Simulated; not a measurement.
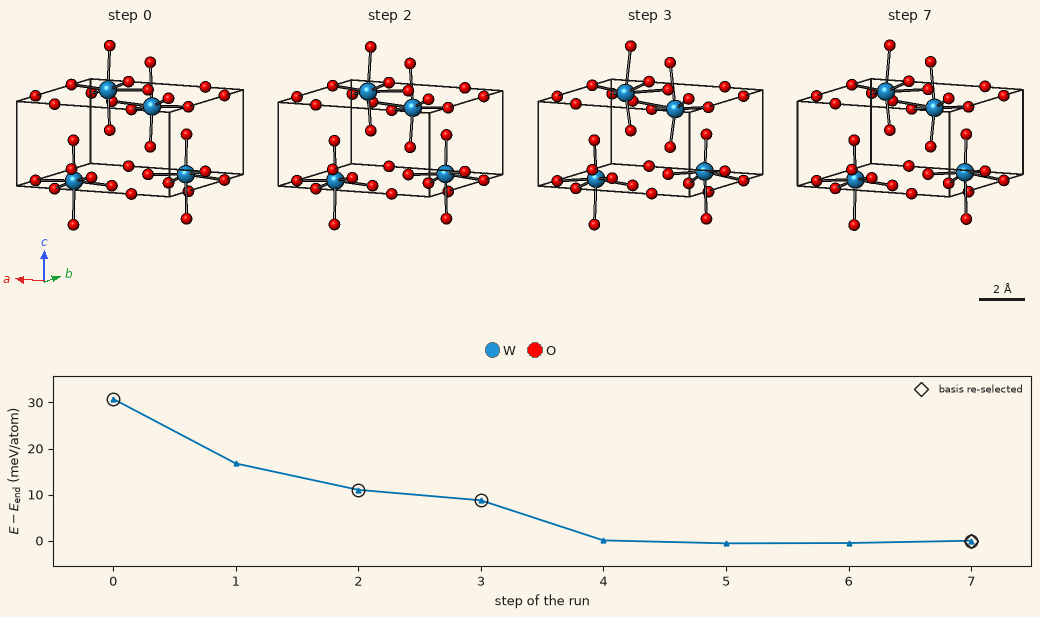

Frames of a relaxation of crystalline WO3 (built on the database_113 type) (coarse preliminary run), marked on the history of the run. A ball-and-stick model of the cell of the calculation, seen from a free direction.

Case: structure listed in a database for this formula (P-42_1m, No. 113).

Computed with DFT PBE, scalar-relativistic, plane waves, PAW.

Input file:
```yaml
crystal:
  lattice:
    - [7.718553, 0.0, 0.0]
    - [0.0, 7.718553, 0.0]
    - [0.0, 0.0, 3.88256]
  atoms:
    - { symbol: W, position: [0.739668, 0.239668, 0.030514] }
    - { symbol: W, position: [0.260332, 0.760332, 0.030514] }
    - { symbol: W, position: [0.239668, 0.260332, 0.969486] }
    - { symbol: W, position: [0.760332, 0.739668, 0.969486] }
    - { symbol: O, position: [0.747532, 0.247532, 0.506931] }
    - { symbol: O, position: [0.752468, 0.747532, 0.493069] }
    - { symbol: O, position: [0.252468, 0.752468, 0.506931] }
    - { symbol: O, position: [0.247532, 0.252468, 0.493069] }
    - { symbol: O, position: [0.503041, 0.750417, 0.000773] }
    - { symbol: O, position: [0.003041, 0.749583, 0.999227] }
    - { symbol: O, position: [0.750417, 0.496959, 0.999227] }
    - { symbol: O, position: [0.496959, 0.249583, 0.000773] }
    - { symbol: O, position: [0.249583, 0.503041, 0.999227] }
    - { symbol: O, position: [0.749583, 0.996959, 0.000773] }
    - { symbol: O, position: [0.250417, 0.003041, 0.000773] }
    - { symbol: O, position: [0.996959, 0.250417, 0.999227] }
basis:
  ecutwfc: 420
kpoints:
  mp_grid: { grid: [2, 2, 4] }
hamiltonian:
  xc: pbe
scf:
  occupations: { method: gaussian, width: 0.1 }
  lower_state_search: "off"
output:
  forces: true
  stress: true
  eigenvalues: true
relax:
  adjacent_minimum: "off"
  f_tol: 0.04
  max_steps: 70
  cell: { stress_tol: 0.4 }
```

Command:
```bash
dft run input.yaml --threads 1 --pin off --max-ram 2560MiB --backend cpu --events-out ev --progress --plain --runs-dir out
```

> Describe the path.

The largest moves relative to the cell, 0.14 Å, are those of W1, W2, W3 and W4. W3 goes along [−1 1 −2]. Largest moves by element: W 0.14 Å, O 0.02 Å. The drawn cell changes as follows: a = b 7.719 → 7.671 Å (−0.6 %), c 3.883 → 3.895 Å (+0.3 %); the volume changes by −0.9 %. Among the contacts that change: W1–O5 2.035 → 2.128 Å, W1–O12 1.878 → 1.805 Å, W1–O11 1.991 → 2.064 Å, W1–O5 (another image) 1.852 → 1.786 Å. Among the angles between lasting bonds that change: O9–W4–O10 171.5° → 164.9°, W4–O6–W4 174.9° → 168.7°, O6–W4–O6 174.9° → 168.7°. The space group stays P-42_1m (No. 113). Over 6 accepted moves (7 points after the start) the energy falls by 30.8 meV per atom. Largest force component: 0.87 eV/Å at the start, 0.026 eV/Å at the end. Pressure: −6.05 GPa at the start and 0.07 GPa at the end. The SCF was repeated once at an unchanged geometry on a basis and grid sized afresh for the cell, which shifted the energy by 0.5 meV per atom at most. The run took 50 s on 1 thread of Intel(R) Xeon(R) 6975P-C (Granite Rapids) (shared host), peak memory 0.51 GiB. Energy changes below include the shifts from bases selected anew. From step 0 to 2: W atoms move most (0.04 Å), volume −3.1 %, energy −19.7 meV per atom. From step 2 to 3: W atoms move most (0.15 Å), volume +0.9 %, energy −2.3 meV per atom. From step 3 to 7: W atoms move most (0.05 Å), volume +1.3 %, energy −8.8 meV per atom.
